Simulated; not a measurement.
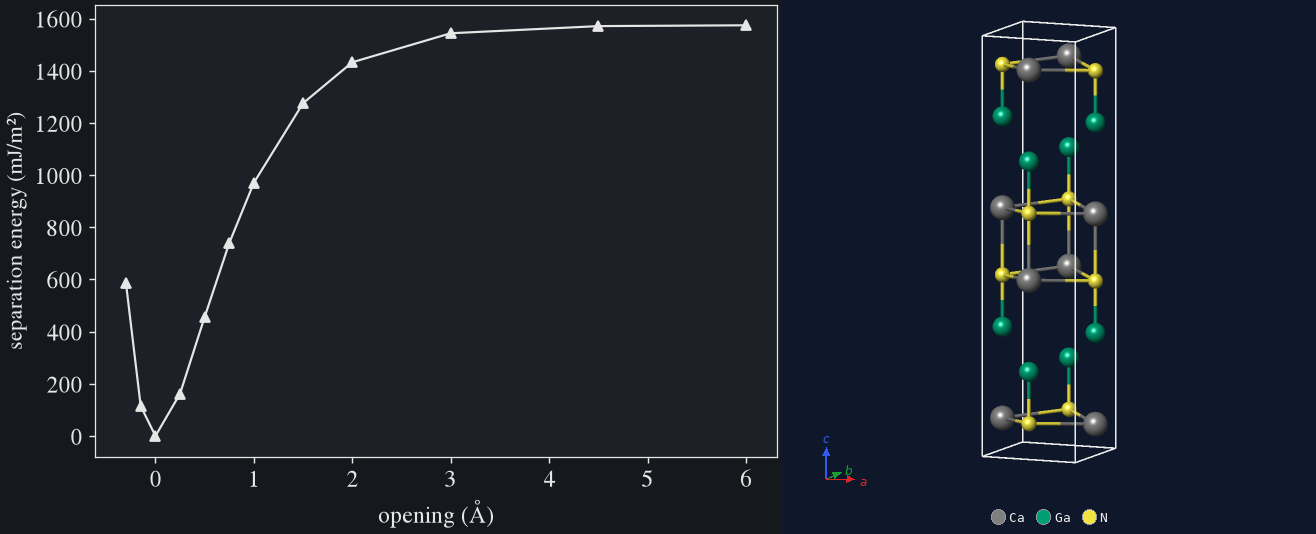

The figure shows the separation energy against opening for CaGaN, space group P4/nmm (No. 129). The cell is drawn beside the plot.

Structure:
```
CELL_PARAMETERS angstrom
-3.59335 0.00000 0.00000
0.00000 -3.59335 0.00000
0.00000 0.00000 15.10806
ATOMIC_POSITIONS crystal
Ca 0.00000 0.50000 0.07429
Ca 0.00000 0.50000 0.57429
Ca 0.50000 0.00000 0.92571
Ca 0.50000 0.00000 0.42571
Ga 0.00000 0.50000 0.79145
Ga 0.00000 0.50000 0.29145
Ga 0.50000 0.00000 0.20855
Ga 0.50000 0.00000 0.70855
N 0.00000 0.50000 0.91472
N 0.00000 0.50000 0.41472
N 0.50000 0.00000 0.08528
N 0.50000 0.00000 0.58528
```

How it was computed, with an electronic-structure code: rigid opening of a crystal across a plane by lengthening cell vector c along the normal, one cut a cell, unrelaxed, by plane-wave density functional theory with PAW datasets, free energies less that of the undisturbed cell; scalar-relativistic. Level: PBE, no spin polarisation.

wave cutoff 420 eV; k mesh 13×13×3; occupations Gaussian; smearing width 0.15 eV; k shift (0, 0, 0) (mesh steps); start relaxed; height of the cut 0 (fraction of cell vector c).

What work of separation does the curve reach?

Answer. The energy levels off at about 1570 mJ/m², the work of separating the two rigid halves, or 787 mJ/m² for each new face on average.

Is the given structure stable along this path?

Answer. Yes: the energy rises on both sides of the starting structure, which is therefore a minimum along this path.

What does the calculation give for the greatest sampled traction?

Answer. 12 GPa.

Limits of the calculation: no spin polarisation, a magnetic state may lie lower.

Timing: 12 of the runs behind this (PBE single point; inputs of 12 atoms) needed 22 to 34 s of wall time each (median 26 s), on 2 threads of Arm Neoverse V1. Launch command: `dft run input.yaml --threads 2 --pin off --max-ram 5120MiB --backend cpu --events-out ev --progress --plain --runs-dir out`. The hosts were shared, and the program was a development build.
